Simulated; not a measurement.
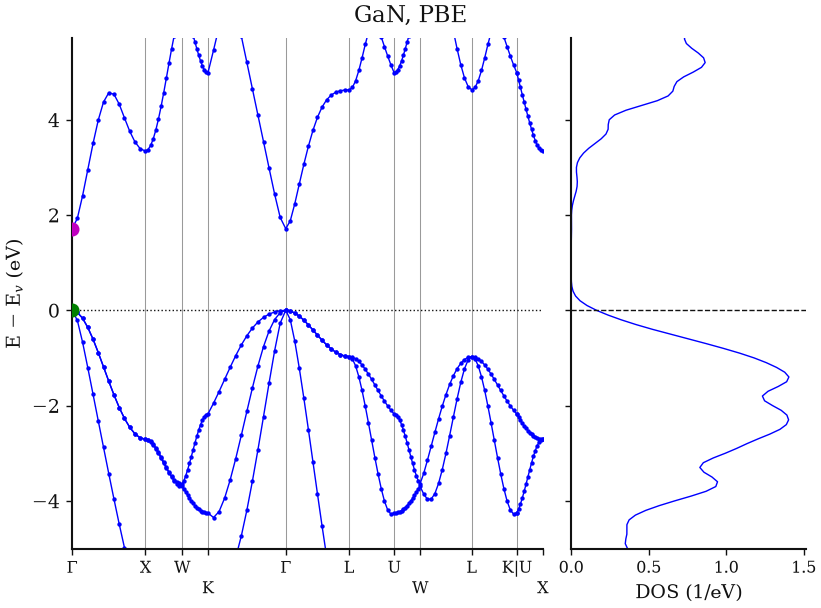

Band structure and density of states of zincblende GaN, space group F-43m, 2 atoms in the primitive cell (cubic a = 4.507 Å). Method: PBE, JTH PAW, no spin polarisation, no spin-orbit coupling, 10×10×10 k mesh, 3600 eV cutoff, Fermi-Dirac smearing of 0.05 eV. Energies are counted from the top of the valence band. The DOS curve is built from the levels of the k mesh with Gaussians 0.55 eV wide, which also blur the band edges; ripples of that width can come from the mesh.

The bands leave a gap. The gap along this path is 1.71 eV and direct: both edges lie at Γ. Three bands meet at the valence-band top at Γ: it is triply degenerate (spin aside). The direct gaps are 1.71 eV at Γ, 6.05 eV at X and 5.60 eV at L.

LDA, GGA and most meta-GGA functionals understate gaps. The cell is at 6 GPa in this functional. The usual form of GaN is wurtzite.

Time and hardware: the PBE band structure behind this (2 atoms in its input) took 34 s (wall time) on 2 threads of Arm Neoverse V1, with a peak memory of 0.98 GiB. The host was shared, so the time is rough. The program was a development build.
